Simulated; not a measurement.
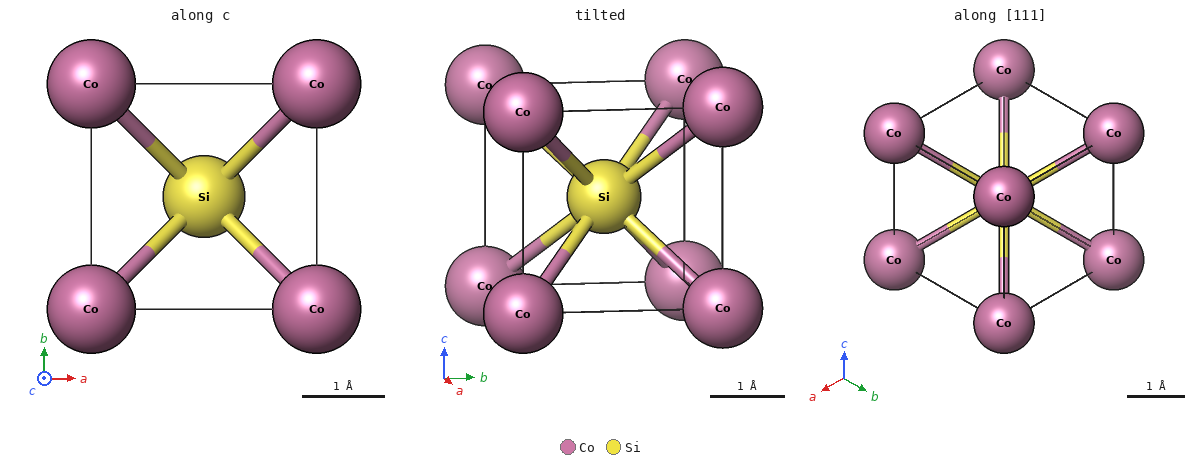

Shown here is a ball-and-stick view of the crystal, taken along the c axis, slightly off an axis and along [111]. The frame is the conventional unit cell; atoms at its boundary are shown with their periodic copies.

Unit-cell dimensions: a = 2.753 Å, b = 2.753 Å, c = 2.753 Å, α = 90.00°, β = 90.00°, γ = 90.00°.

> What composition does the cell have?

CoSi. The cell holds 1 Co, 1 Si, counting shared atoms by their share.

> Which space group does it belong to?

Pm-3m (No. 221), with Co on 1a and Si on 1b.

> To which atoms is each Si bonded?

Each Si has eight Co in a cubic arrangement at about 2.4 Å.

> In how many dimensions do the bonds extend?

The bonds build a three-dimensional framework.

Starting structure: a structure listed in the Materials Project. The cell was then strained or its atoms displaced on purpose. It went into a calculation with the program.

Time and hardware: the run behind this (2 atoms in its input) took 18 s of wall time on one thread (processor not recorded). The program was a development build.
